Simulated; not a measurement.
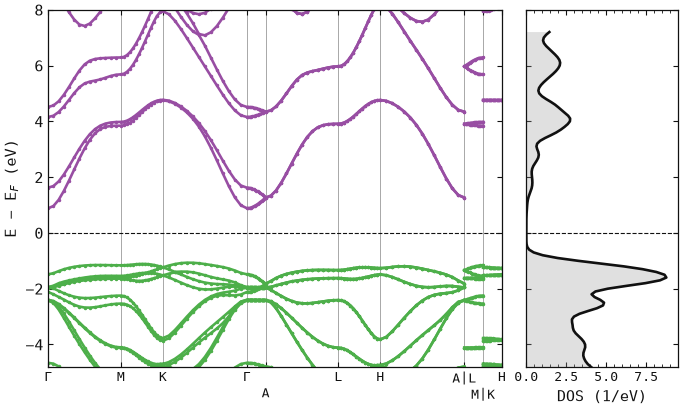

Write a caption that states what the plot shows.

Band structure and density of states of SnO₂, space group P6_3/mmc, 6 atoms in the cell (a = 3.231 Å, c = 10.791 Å (hexagonal axes)). LDA, built-in PAW, no spin polarisation, no spin-orbit coupling, 9×9×3 k mesh, 420 eV cutoff, Fermi-Dirac smearing of 0.05 eV. Energies are counted from the Fermi level. The DOS curve is built from the levels of the k mesh with Gaussians 0.55 eV wide, which also blur the band edges; ripples of that width can come from the mesh.

A semiconductor. The gap along this path is 1.95 eV and indirect, from the valence-band top between K and Γ to the conduction-band bottom at Γ; the smallest direct gap is 2.37 eV, at Γ. At M the top valence band lies only 0.09 eV lower. The top valence band spans 0.8 eV and the lowest conduction band 3.9 eV. The direct gaps are 5.01 eV at M, 5.24 eV at L and 5.99 eV at K. Within the window shown, the tallest peak of the filled states lies 0.5 eV under the valence-band top, at about 8.8 states per eV and cell.

The PAW data sets were made with another functional. LDA, GGA and most meta-GGA functionals understate gaps. The cell is at −8 GPa in this functional. The usual form of SnO2 is rutile.

Time and hardware: the LDA band structure behind this (6 atoms in its input) took 19 s on 2 threads of Intel Xeon at 2.7 GHz. The command was `dft run input.yaml --threads 2 --pin off --max-ram 5632MiB --backend cpu --events-out ev --progress --plain --runs-dir out`. The host was shared with other jobs. The program was a development build.
